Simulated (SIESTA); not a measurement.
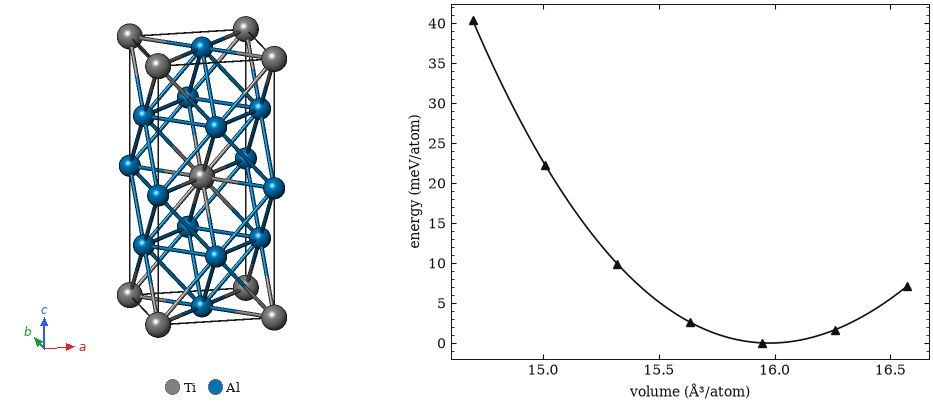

The picture above shows the energy against volume for TiAl₃, space group I4/mmm (No. 139). The conventional cell is drawn beside the plot.

Starting cell:
```cif
data_structure
_symmetry_space_group_name_H-M 'P 1'
_symmetry_Int_Tables_number 1
_cell_length_a 5.0625
_cell_length_b 5.0625
_cell_length_c 5.0625
_cell_angle_alpha 135.642
_cell_angle_beta 135.642
_cell_angle_gamma 64.535
_cell_volume 62.54
loop_
_atom_site_label
_atom_site_type_symbol
_atom_site_fract_x
_atom_site_fract_y
_atom_site_fract_z
_atom_site_occupancy
Ti1 Ti 0.00000 0.00000 0.00000 1
Al1 Al 0.25000 0.75000 0.50000 1
Al2 Al 0.75000 0.25000 0.50000 1
Al3 Al 0.50000 0.50000 0.00000 1
```

Computed with SIESTA 5.4.2: DFT in numerical atomic orbitals with pseudopotentials, no spin polarisation; energies at scaled volumes of the given cell, shape and fractions fixed, counted from the fit's minimum, third-order Birch-Murnaghan fit. Level: PBE.

```tsv
setting	value
k mesh	10×10×10
occupations	Fermi–Dirac
smearing width	0.05 eV
potentials	PseudoDojo 0.4 standard, converted to PSML, two zetas on semicore shells
program settings	basis DZP, mesh cutoff 800 Ry
```

From this curve and the settings, what does the calculation give for the pressure at the same points?

The pressure falls from 10.83 GPa at volume 14.70 Å³/atom to −3.69 GPa at 16.57 Å³/atom, and changes sign near 15.98 Å³/atom.

```csv
volume (Å³/atom),pressure (GPa)
14.70,10.83
15.01,7.76
15.32,5.02
15.63,2.50
15.95,0.21
16.26,-1.84
16.57,-3.69
```

Limits of the calculation: mulliken charges mean little with such far-reaching orbitals; the atomic fractions, and in a volume scan the shape, are frozen while scaling, which makes layered, chain and framework solids too stiff.

Cost: a run of the PBE equation of state behind this (4 atoms in its input) needed 34 min of wall time on one thread of Intel Xeon 6975P-C (Granite Rapids). The host was shared, so the time is rough.
